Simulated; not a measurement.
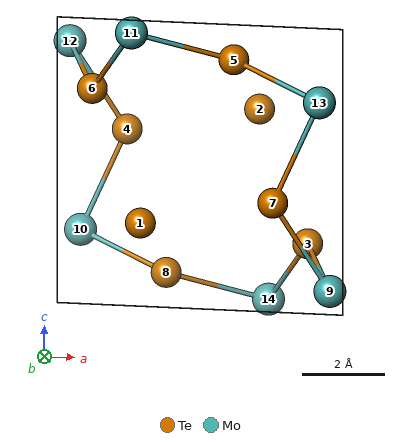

**Figure 1.** The structure as given in the input (ball-and-stick view of the cell of the calculation, along the b axis; atoms are numbered from 1 in the order of the input).

**Run report: Mo3Te4, field-gradient calculation**

The run: field-gradient calculation of Mo3Te4 (R-3, 14 atoms in the cell). Method and program: DFT, PBE, plane waves, PAW, no spin polarisation.

The structure derives from an entry of the Crystallography Open Database. Some settings of this run were made unusual or wrong on purpose. Figures and captions count atoms from 1; the log counts them from 0 in places.

## Input file
```yaml
crystal:
  lattice:
    - [5.0894994403, 2.9384238719, 3.89133]
    - [-5.0894994403, 2.9384238719, 3.89133]
    - [0.0, -5.8768477438, 3.89133]
  atoms:
    - { symbol: Te, position: [0.29112, 0.29112, 0.29112] }
    - { symbol: Te, position: [0.70888, 0.70888, 0.70888] }
    - { symbol: Te, position: [0.87742, 0.61856, 0.24499] }
    - { symbol: Te, position: [0.24499, 0.87742, 0.61856] }
    - { symbol: Te, position: [0.61856, 0.24499, 0.87742] }
    - { symbol: Te, position: [0.12258, 0.38144, 0.75501] }
    - { symbol: Te, position: [0.75501, 0.12258, 0.38144] }
    - { symbol: Te, position: [0.38144, 0.75501, 0.12258] }
    - { symbol: Mo, position: [0.95521, 0.25991, 0.08152] }
    - { symbol: Mo, position: [0.08152, 0.95521, 0.25991] }
    - { symbol: Mo, position: [0.25991, 0.08152, 0.95521] }
    - { symbol: Mo, position: [0.04479, 0.74009, 0.91848] }
    - { symbol: Mo, position: [0.91848, 0.04479, 0.74009] }
    - { symbol: Mo, position: [0.74009, 0.91848, 0.04479] }
kpoints:
  mp_grid: { grid: [5, 5, 5] }
scf:
  occupations: { method: fixed }
  max_iter: 75
hamiltonian:
  xc: pbe
  pseudopotentials: { kind: paw }
output:
  forces: true
  stress: true
  populations: true
  efg: { quadrupole_moments_barn: { Mo: -0.022 }, contact_densities: true }
```

Run on 4 threads of Intel Xeon (Granite Rapids), 64 GiB of memory available, shared host.

Command:
```bash
dft run input.yaml --threads 4 --pin off --max-ram 8192MiB --backend cpu --events-out ev --progress --plain --runs-dir out
```

## Log
```
Mo, Te: output.efg is read without spin–orbit coupling, which moves field gradients at and beside such atoms by some per cent and up to a factor of two; PAW files take it under magnetization.noncollinear and magnetization.spin_orbit
Engine: dft, x86_64-unknown-linux-gnu
Pseudopotentials: kind: paw
Pseudopotential: Te, paw, valence charge 16, recommended cutoff 420 eV (normal), Te.paw
Pseudopotential: Mo, paw, valence charge 14, recommended cutoff 420 eV (normal), Mo.paw
Functional definition: PBE
  parameter kappa = 0.804
  parameter beta = 0.06672455060314922
  exchange = pbe_x(kappa = kappa, mu = beta*pi^2/3)
  correlation = pbe_c(beta = beta)
Crystal: 14 atoms, lattice volume = 349.172 Å³
Basis set: ecut = 420 eV, 6763 PW (Γ), exchange–correlation on 96×96×96 points (8 copies of the dense FFT grid, shifted against one another)
Bands: 128, of which v1, the nominal top of the filled ones, is band 106 counted from 1 (105 counted from 0)
Symmetry: 6 space group operations
Space group: R-3 (ITA 148), of the structure as read, at distance tolerance 7.0e-5 Å
k-points: 23 of 125
Non-local potential: Te, projectors of the file, l = 0: 2, l = 1: 2, l = 2: 2, l = 3: 2
Non-local potential: Mo, projectors of the file, l = 0: 3, l = 1: 2, l = 2: 2, l = 3: 1
PAW form: soft (Blöchl's): semilocal exchange-correlation on the pseudo side does not see the compensation charge
PAW one-centre angular grid: Te, 590 points (default); XC on 64 Gauss nodes
PAW one-centre angular grid: Mo, 590 points (default); XC on 64 Gauss nodes
Initial density: superposition of atomic densities (neutral atoms: chi_scale 0, normalization atom), corrected by the library's trained network
Initial wavefunctions: pseudopotential atomic-orbital guess
Functional: x = pbe(κ = 0.804, μ = 0.2195149727645171), c = pbe(β = 0.06672455060314922)
SCF iter   1: F=—  HF=-85579.092967 eV  |F-HF|=—  |Δ(HF+E_count)|=         —  Δρ=4.87e-3  dr2=6.65e-2  ethr=1.77e-3  ⟨swp⟩=5.0  Hψ=8777  notcnv=0  defer=460
preconditioner: auto → Resta (q_TF=auto, 2.511 Å⁻¹)  ε∞=8.2  [insulator: Δε(μ)=0.008 eV  Ē_g=6.794 eV  n_scr=86 (ndim 8)  ℏωp=18.2 eV  f_vac=0.047  ε∞_Penn≈8.2]
SCF iter   2: F=—  HF=-85579.100832 eV  |F-HF|=—  |Δ(HF+E_count)|=   7.87e-3  Δρ=2.67e-3  dr2=1.17e-2  ethr=3.14e-5  ⟨swp⟩=2.0  Hψ=4409  notcnv=0  defer=460
SCF iter   3: F=—  HF=-85579.106234 eV  |F-HF|=—  |Δ(HF+E_count)|=   5.40e-3  Δρ=9.34e-4  dr2=3.48e-3  ethr=5.54e-6  ⟨swp⟩=2.0  Hψ=3405  notcnv=0  defer=460
SCF iter   4: F=—  HF=-85579.106807 eV  |F-HF|=—  |Δ(HF+E_count)|=   5.73e-4  Δρ=1.83e-4  dr2=1.53e-4  ethr=1.64e-6  ⟨swp⟩=2.0  Hψ=3395  notcnv=0  defer=460
SCF iter   5: F=—  HF=-85579.106873 eV  |F-HF|=—  |Δ(HF+E_count)|=   6.64e-5  Δρ=4.69e-5  dr2=1.12e-5  ethr=7.22e-8  ⟨swp⟩=2.0  Hψ=3535  notcnv=0  defer=386
SCF iter   6: F=—  HF=-85579.107188 eV  |F-HF|=—  |Δ(HF+E_count)|=   3.15e-4  Δρ=1.64e-5  dr2=1.68e-6  ethr=5.30e-9  ⟨swp⟩=2.0  Hψ=3535  notcnv=0  defer=375
SCF iter   7: F=—  HF=-85579.107189 eV  |F-HF|=—  |Δ(HF+E_count)|=   1.55e-6  Δρ=5.12e-6  dr2=2.30e-7  ethr=7.92e-10  ⟨swp⟩=2.0  Hψ=3535  notcnv=0  defer=375
SCF iter   8: F=-85579.107190 eV  HF=-85579.107190 eV  |F-HF|=1.51e-8  |Δ(HF+E_count)|=   2.09e-7  Δρ=1.99e-6  dr2=3.32e-8  ethr=4.72e-11  ⟨swp⟩=11.8  Hψ=13542  notcnv=0
SCF 1 converged in 8 iterations: F = -85579.107190 eV  dr2 = 3.32e-8
  greatest PAW one-centre occupation: 0.998 electrons in one spin orbital (limit 2), on the Mo atom at site 13 (counted from 0), in its partial waves of l = 0
SCF converged after 8 iterations
Free energy (F): -85579.107190 eV
Harris-Foulkes:  -85579.107190 eV  (|F-HF|=1.51e-8)
Internal energy: -85579.107190 eV  (E = F + TS)
E sigma→0 (E₀):  -85579.107190 eV
Fermi energy:    12.239039 eV
--- Per-component energies (eV) ---
  E_band       = -2663.008856
  E_kinetic    = 4105.960178
  E_local      = -19374.657951  (includes V_loc(G=0)·N_el)
  E_nonlocal   = -1617.135398
  E_hartree    = 10173.812012
  E_xc         = -2099.257443
  E_vxc        = -2212.959223  (∫ρ·V_xc dr)
  E_paw        = -56512.428973  (= ΣΔE_a)
  E_vpaw       = -3911.847083  (= ΣTr[D̂ρ^β])
  E_aug_tail   = -0.001146  (compensation charges beyond the density's cutoff)
  E_ewald      = -20255.398467
  E_smearing   = -0.000000  (= −TS)
  E_closure    = 0.000000  (closes the sum)
  Σ components = -85579.107190   (vs F -85579.107190, Δ=0.00e0)
--- Forces (eV/Å), atoms counted from 1 ---
  atom   1  Te     0.00000000    -0.00000000     0.24463835
  atom   2  Te    -0.00000000     0.00000000    -0.24463835
  atom   3  Te    -0.00644301    -0.17503027     0.01932157
  atom   4  Te     0.15480217     0.08193533     0.01932157
  atom   5  Te    -0.14835916     0.09309495     0.01932157
  atom   6  Te     0.00644301     0.17503027    -0.01932157
  atom   7  Te    -0.15480217    -0.08193533    -0.01932157
  atom   8  Te     0.14835916    -0.09309495    -0.01932157
  atom   9  Mo     0.19858308     0.02932739    -0.12975023
  atom  10  Mo    -0.12468980     0.15731430    -0.12975023
  atom  11  Mo    -0.07389328    -0.18664169    -0.12975023
  atom  12  Mo    -0.19858308    -0.02932739     0.12975023
  atom  13  Mo     0.12468980    -0.15731430     0.12975023
  atom  14  Mo     0.07389328     0.18664169     0.12975023
  max |Σ_I F_I| component: 8.33e-17 eV/Å
--- Stress (GPa, compression-positive) ---
        2.700778      -0.000000       0.000000
        0.000000       2.700778      -0.000000
        0.000000       0.000000       3.073653
  P = ⅓ Tr σ = 2.8251 GPa (28.251 kbar)
--- PAW observables at the nuclei: V_zz in 10²¹ V/m², potentials from the cell's mean, atoms counted from 1 ---
  atom   1  Te V_zz =   -10.776368   η = 0.0000   by run symmetry: allowed
            electrostatic potential = -8651.583939 V   contact ρ = 1468742.412902 e/Å³
  atom   2  Te V_zz =   -10.776368   η = 0.0000   by run symmetry: allowed
            electrostatic potential = -8651.583939 V   contact ρ = 1468742.412902 e/Å³
  atom   3  Te V_zz =   +10.988739   η = 0.8103   by run symmetry: allowed
            electrostatic potential = -8651.447510 V   contact ρ = 1468731.026682 e/Å³
  atom   4  Te V_zz =   +10.988739   η = 0.8103   by run symmetry: allowed
            electrostatic potential = -8651.447510 V   contact ρ = 1468731.026681 e/Å³
  atom   5  Te V_zz =   +10.988739   η = 0.8103   by run symmetry: allowed
            electrostatic potential = -8651.447510 V   contact ρ = 1468731.026677 e/Å³
  atom   6  Te V_zz =   +10.988739   η = 0.8103   by run symmetry: allowed
            electrostatic potential = -8651.447510 V   contact ρ = 1468731.026682 e/Å³
  atom   7  Te V_zz =   +10.988739   η = 0.8103   by run symmetry: allowed
            electrostatic potential = -8651.447510 V   contact ρ = 1468731.026681 e/Å³
  atom   8  Te V_zz =   +10.988739   η = 0.8103   by run symmetry: allowed
            electrostatic potential = -8651.447510 V   contact ρ = 1468731.026677 e/Å³
  atom   9  Mo V_zz =    +3.517598   η = 0.3961   by run symmetry: allowed   C_q = -1.8712 MHz
            electrostatic potential = -6354.284362 V   contact ρ = 595254.000894 e/Å³
  atom  10  Mo V_zz =    +3.517598   η = 0.3961   by run symmetry: allowed   C_q = -1.8712 MHz
            electrostatic potential = -6354.284362 V   contact ρ = 595254.000895 e/Å³
  atom  11  Mo V_zz =    +3.517598   η = 0.3961   by run symmetry: allowed   C_q = -1.8712 MHz
            electrostatic potential = -6354.284362 V   contact ρ = 595254.000892 e/Å³
  atom  12  Mo V_zz =    +3.517598   η = 0.3961   by run symmetry: allowed   C_q = -1.8712 MHz
            electrostatic potential = -6354.284362 V   contact ρ = 595254.000894 e/Å³
  atom  13  Mo V_zz =    +3.517598   η = 0.3961   by run symmetry: allowed   C_q = -1.8712 MHz
            electrostatic potential = -6354.284362 V   contact ρ = 595254.000895 e/Å³
  atom  14  Mo V_zz =    +3.517598   η = 0.3961   by run symmetry: allowed   C_q = -1.8712 MHz
            electrostatic potential = -6354.284362 V   contact ρ = 595254.000892 e/Å³
--- Band table (eV; the first three rows and the last of 23) ---
  k-point 0: bands = ["-48.4281", "-48.3358", "-48.3077", "-48.3077", "-48.2639", "-48.2639", "-24.4674", "-24.4670", "-24.4670", "-24.4643", "-24.4615", "-24.4615", "-24.4559", "-24.4533", "-24.4533", "-24.4532", "-24.4523", "-24.4523", "-24.4483", "-24.4443", "-24.4441", "-24.4441", "-24.4426", "-24.4426", "-24.4113", "-24.4113", "-24.4104", "-24.4092", "-24.4092", "-24.4082", "-24.4038", "-24.4036", "-24.4016", "-24.4016", "-24.4009", "-24.4009", "-24.3034", "-24.3034", "-24.3032", "-24.3032", "-24.2847", "-24.2847", "-24.2842", "-24.2842", "-24.2764", "-24.2759", "-22.9052", "-22.7831", "-22.7395", "-22.7322", "-22.7322", "-22.7276", "-22.7276", "-22.4294", "-22.4294", "-22.3706", "-22.2289", "-22.2289", "-22.2211", "-22.2134", "-22.1277", "-22.1277", "-22.1276", "-22.1276", "-0.2912", "1.0609", "1.0609", "1.2539", "1.3981", "1.4066", "1.4066", "1.7944", "7.0095", "7.0095", "7.2412", "7.6440", "7.6440", "7.7639", "8.2351", "8.2351", "8.2564", "8.2867", "8.6701", "8.6701", "8.9931", "9.2666", "9.2666", "9.5299", "9.7408", "9.7408", "10.3270", "10.5056", "10.5366", "10.5366", "10.7820", "10.7847", "10.7847", "10.8345", "10.8345", "11.2506", "11.3122", "11.3122", "11.5908", "12.0076", "12.0076", "12.1509", "12.8687", "12.8687", "13.8230", "13.8230", "13.8283", "13.8283", "14.0044", "14.3758", "14.6063", "14.9097", "14.9097", "15.0951", "15.0951", "15.1897", "15.5596", "15.5596", "15.5645", "15.7993", "15.7993", "16.6223", "16.8387", "17.7054"]
  k-point 1: bands = ["-48.4279", "-48.3360", "-48.3080", "-48.3077", "-48.2639", "-48.2636", "-24.4691", "-24.4675", "-24.4663", "-24.4634", "-24.4616", "-24.4612", "-24.4560", "-24.4538", "-24.4533", "-24.4530", "-24.4525", "-24.4522", "-24.4482", "-24.4451", "-24.4442", "-24.4439", "-24.4424", "-24.4414", "-24.4114", "-24.4113", "-24.4103", "-24.4095", "-24.4091", "-24.4082", "-24.4038", "-24.4034", "-24.4021", "-24.4019", "-24.4007", "-24.4005", "-24.3035", "-24.3034", "-24.3032", "-24.3031", "-24.2847", "-24.2847", "-24.2842", "-24.2841", "-24.2763", "-24.2759", "-22.9044", "-22.7839", "-22.7400", "-22.7363", "-22.7314", "-22.7278", "-22.7237", "-22.4296", "-22.4287", "-22.3710", "-22.2295", "-22.2284", "-22.2225", "-22.2121", "-22.1333", "-22.1284", "-22.1270", "-22.1222", "-0.1997", "0.8791", "1.1003", "1.2290", "1.3253", "1.4257", "1.5088", "1.7683", "6.9913", "7.0579", "7.4209", "7.5404", "7.6096", "7.7887", "7.9842", "8.1420", "8.2467", "8.5651", "8.7701", "8.7913", "9.1155", "9.2497", "9.3254", "9.5661", "9.6575", "9.7980", "10.0911", "10.4897", "10.5754", "10.6080", "10.6799", "10.7188", "10.7997", "10.8962", "10.9674", "11.1229", "11.3519", "11.3739", "11.5199", "11.9839", "12.0185", "12.1681", "12.6621", "12.7907", "13.6735", "13.7864", "13.8865", "14.0266", "14.1250", "14.4048", "14.5975", "14.7918", "14.9576", "14.9856", "15.0393", "15.0933", "15.3586", "15.5267", "15.6104", "15.8026", "15.8777", "16.5543", "16.9535", "17.2795"]
  k-point 2: bands = ["-48.4277", "-48.3362", "-48.3085", "-48.3077", "-48.2639", "-48.2631", "-24.4705", "-24.4682", "-24.4662", "-24.4623", "-24.4617", "-24.4606", "-24.4559", "-24.4548", "-24.4532", "-24.4529", "-24.4527", "-24.4519", "-24.4481", "-24.4459", "-24.4441", "-24.4438", "-24.4417", "-24.4401", "-24.4115", "-24.4111", "-24.4104", "-24.4099", "-24.4090", "-24.4084", "-24.4035", "-24.4031", "-24.4028", "-24.4023", "-24.4004", "-24.4002", "-24.3035", "-24.3034", "-24.3033", "-24.3029", "-24.2847", "-24.2846", "-24.2842", "-24.2841", "-24.2762", "-24.2760", "-22.9032", "-22.7851", "-22.7409", "-22.7393", "-22.7293", "-22.7281", "-22.7217", "-22.4298", "-22.4275", "-22.3716", "-22.2304", "-22.2269", "-22.2244", "-22.2108", "-22.1368", "-22.1289", "-22.1268", "-22.1189", "0.0478", "0.4970", "1.1890", "1.2659", "1.3069", "1.3713", "1.5447", "1.7312", "7.0310", "7.1243", "7.2983", "7.3538", "7.7459", "7.8663", "8.1322", "8.2125", "8.3176", "8.6080", "8.6590", "8.9496", "9.1424", "9.2743", "9.4061", "9.6385", "9.7100", "9.9382", "10.1130", "10.2454", "10.4041", "10.5115", "10.5655", "10.7306", "10.7967", "10.9395", "10.9917", "11.1731", "11.3358", "11.4357", "11.5367", "11.9003", "12.0365", "12.1536", "12.5000", "12.5800", "13.6361", "13.7196", "13.9816", "14.1954", "14.2625", "14.4552", "14.6078", "14.6897", "14.7301", "14.8416", "14.9745", "15.1511", "15.2871", "15.4179", "15.4928", "15.8042", "15.9042", "16.6846", "17.2212", "17.2664"]
  k-point 22: bands = ["-48.4269", "-48.3370", "-48.3089", "-48.3089", "-48.2627", "-48.2627", "-24.4744", "-24.4658", "-24.4653", "-24.4625", "-24.4618", "-24.4601", "-24.4571", "-24.4567", "-24.4537", "-24.4535", "-24.4531", "-24.4516", "-24.4469", "-24.4448", "-24.4446", "-24.4418", "-24.4417", "-24.4376", "-24.4119", "-24.4118", "-24.4100", "-24.4097", "-24.4093", "-24.4091", "-24.4038", "-24.4037", "-24.4023", "-24.4023", "-24.4003", "-24.3998", "-24.3034", "-24.3034", "-24.3030", "-24.3030", "-24.2846", "-24.2846", "-24.2843", "-24.2843", "-24.2761", "-24.2760", "-22.8978", "-22.7884", "-22.7433", "-22.7385", "-22.7376", "-22.7217", "-22.7209", "-22.4269", "-22.4269", "-22.3745", "-22.2304", "-22.2264", "-22.2254", "-22.2080", "-22.1409", "-22.1401", "-22.1169", "-22.1164", "0.6457", "0.8832", "0.9580", "1.0151", "1.0972", "1.1546", "1.3371", "1.4619", "7.2656", "7.3503", "7.4730", "7.5340", "7.6592", "7.9962", "8.1939", "8.3431", "8.4929", "8.6050", "8.7513", "9.0216", "9.3524", "9.4216", "9.5472", "9.6934", "9.8802", "9.9147", "10.0088", "10.1381", "10.3034", "10.4736", "10.6337", "10.7368", "10.7790", "10.8625", "11.0076", "11.1838", "11.2272", "11.3449", "11.5239", "11.5821", "11.7482", "11.7511", "12.2778", "12.3810", "13.7176", "13.7234", "14.0219", "14.1318", "14.1878", "14.2437", "14.5086", "14.5261", "14.6350", "14.7105", "14.8082", "14.8572", "15.0682", "15.3879", "15.4713", "16.0641", "16.1581", "16.3315", "17.0564", "17.5521"]
--- Löwdin populations: 14 sites ---
  site symbol       q [e]
     0     Te     15.9606
     1     Te     15.9606
     2     Te     15.9135
     3     Te     15.9135
     4     Te     15.9135
     5     Te     15.9135
     6     Te     15.9135
     7     Te     15.9135
     8     Mo     13.9531
     9     Mo     13.9531
    10     Mo     13.9531
    11     Mo     13.9531
    12     Mo     13.9531
    13     Mo     13.9531
  spilling = 0.004148 (of n_electrons = 212.000000)
```

## File populations.tsv
```
# site	symbol	l	j	q
# orbitals = lowdin
# n_electrons = 212.000000
# spilling = 0.004148
0	Te	0_5S	-	1.825804
0	Te	1_5P	-	4.137018
0	Te	2_4D	-	9.997759
1	Te	0_5S	-	1.825804
1	Te	1_5P	-	4.137018
1	Te	2_4D	-	9.997759
2	Te	0_5S	-	1.774513
2	Te	1_5P	-	4.141496
2	Te	2_4D	-	9.997463
3	Te	0_5S	-	1.774513
3	Te	1_5P	-	4.141496
3	Te	2_4D	-	9.997463
4	Te	0_5S	-	1.774513
4	Te	1_5P	-	4.141496
4	Te	2_4D	-	9.997463
5	Te	0_5S	-	1.774513
5	Te	1_5P	-	4.141496
5	Te	2_4D	-	9.997463
6	Te	0_5S	-	1.774513
6	Te	1_5P	-	4.141496
6	Te	2_4D	-	9.997463
7	Te	0_5S	-	1.774513
7	Te	1_5P	-	4.141496
7	Te	2_4D	-	9.997463
8	Mo	0_4S	-	1.963838
8	Mo	0_5S	-	0.572978
8	Mo	1_4P	-	5.989889
8	Mo	2_4D	-	5.426409
9	Mo	0_4S	-	1.963838
9	Mo	0_5S	-	0.572978
9	Mo	1_4P	-	5.989889
9	Mo	2_4D	-	5.426409
10	Mo	0_4S	-	1.963838
10	Mo	0_5S	-	0.572978
10	Mo	1_4P	-	5.989889
10	Mo	2_4D	-	5.426409
11	Mo	0_4S	-	1.963838
11	Mo	0_5S	-	0.572978
11	Mo	1_4P	-	5.989889
11	Mo	2_4D	-	5.426409
12	Mo	0_4S	-	1.963838
12	Mo	0_5S	-	0.572978
12	Mo	1_4P	-	5.989889
12	Mo	2_4D	-	5.426409
13	Mo	0_4S	-	1.963838
13	Mo	0_5S	-	0.572978
13	Mo	1_4P	-	5.989889
13	Mo	2_4D	-	5.426409
```

## Outcome

```csv
quantity,value
outcome,converged
space group (tolerance 0.01 Å),R-3 (148)
electrons treated,212
free energy,−85579.1072 eV
Fermi energy,12.239 eV
pressure,2.83 GPa
field gradient V_zz (10²¹ V/m²),"Te −10.78, Te −10.78, Te 10.99, Te 10.99, Te 10.99, Te 10.99, Te 10.99, Te 10.99 (the first 8 of 14 sites)"
largest force (length of the vector),0.245 eV/Å
wall time,11 s (CPU time 40 s)
peak memory,1.6 GiB
```

The input was spoiled on purpose: fixed occupations whatever the gap (`scf.occupations`). It hardly changed the energy here: the run converged to that of the sound run within 1 meV per atom. Warnings of the run: filled and empty bands overlap; the field gradients leave out spin–orbit coupling.
